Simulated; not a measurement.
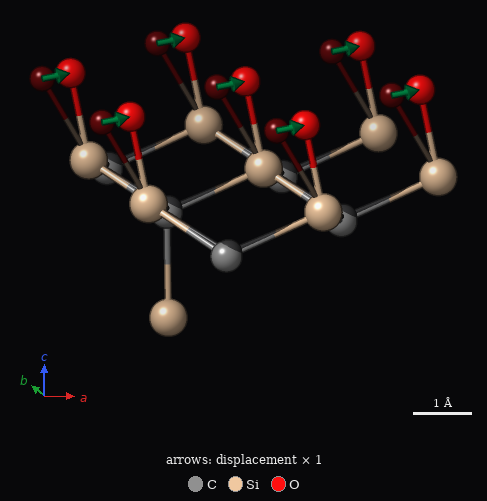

This is a constrained relaxation of a slab of composition Si₄C₄O (cut from the P6_3mc phase). The starting structure is drawn faded, the final one solid; green arrows show the displacements, at their true length.

Style: ball-and-stick. Shown: the atoms within 4.2 Å of the atom that moves most (axes of the 3 × 3 repeat of the cell, outlined in the plane, without the vacuum), slightly off an axis.

Case: O put at a bridge C-Si site. The slab is the (0 0 1) face of SiC with O on it. 4 atoms are held fixed.

These are results of DFT r2SCAN, scalar-relativistic, plane waves, PAW, not measurements. Set-up: plane-wave cutoff 500 eV; k-point mesh 9 × 9 × 1; occupations gaussian; smearing width 0.05 eV; collinear spin; dipole correction; atoms relaxed in a fixed cell; force threshold 0.03 eV/Å; at most 70 steps.

> Atoms of which element are displaced furthest, and by how much?

Oxygen: up to 0.52 Å, against 0.08 Å for carbon.

> Describe the change and its energy.

Over 5 geometry steps the energy falls by 0.491 eV per cell of the calculation. The largest force component left free by the constraints goes from 3.3 to 0.03 eV/Å. The atom that moves furthest is the O atom (0.52 Å within the plane). Largest moves by element: O 0.52 Å, C 0.08 Å, Si 0.03 Å. The cell doesn't change. Near-neighbour distances that change, for instance: O–Si 1.778 → 1.629 Å, C–Si 1.962 → 1.884 Å, C–Si 1.863 → 1.888 Å. Among the angles between lasting bonds that change: C–Si–O 77.6° → 97.7°, C–Si–O 120.0° → 115.1°, Si–C–Si 107.6° → 110.1°. The program noted that the starting moments weren't kept. Cost: 5.6 min on 2 threads of Arm Neoverse V2, on a shared host, peak memory 1.1 GiB.

Limits of the set-up: the periodic images lie only 3.1 Å apart, so the values are limited by the cell's size.
